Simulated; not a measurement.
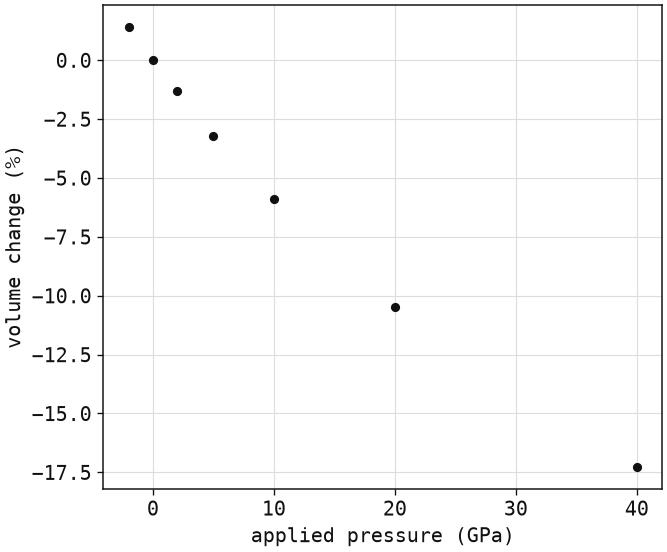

The picture above shows the volume change against applied pressure.

Calculation: volume, enthalpy and cell of a crystal along a series of hydrostatic pressures at zero temperature, keeping its symmetry; changes are against the given cell; the k mesh follows the cell and the gap; plane waves with PAW datasets, Γ-centred k mesh; energies extrapolated to zero smearing. Level: PBEsol, no spin polarisation.

### For which of these solids was it computed?
A. YSn₃, Pm-3m (No. 221), 25.1 Å³/atom
B. Be₅Au, F-43m (No. 216), 9.3 Å³/atom
C. ScAg₄, I4/m (No. 87), 17.2 Å³/atom

B, Be₅Au: volume change from −17.26 % to 1.42 %. The others give: YSn₃, volume change from −32.13 % to 5.39 %; ScAg₄, volume change from −23.42 % to 2.87 %.

For ScAg₄, limits of the calculation: far from the equilibrium volume.

For YSn₃, limits of the calculation: far from the equilibrium volume.

Timing: 21 timed runs behind this (inputs of 4 to 6 atoms) needed 11 s to 4.3 min of wall time each (median 38 s), on one thread of Arm Neoverse V1 or Arm Neoverse V2. The hosts were shared, and the program was a development build.
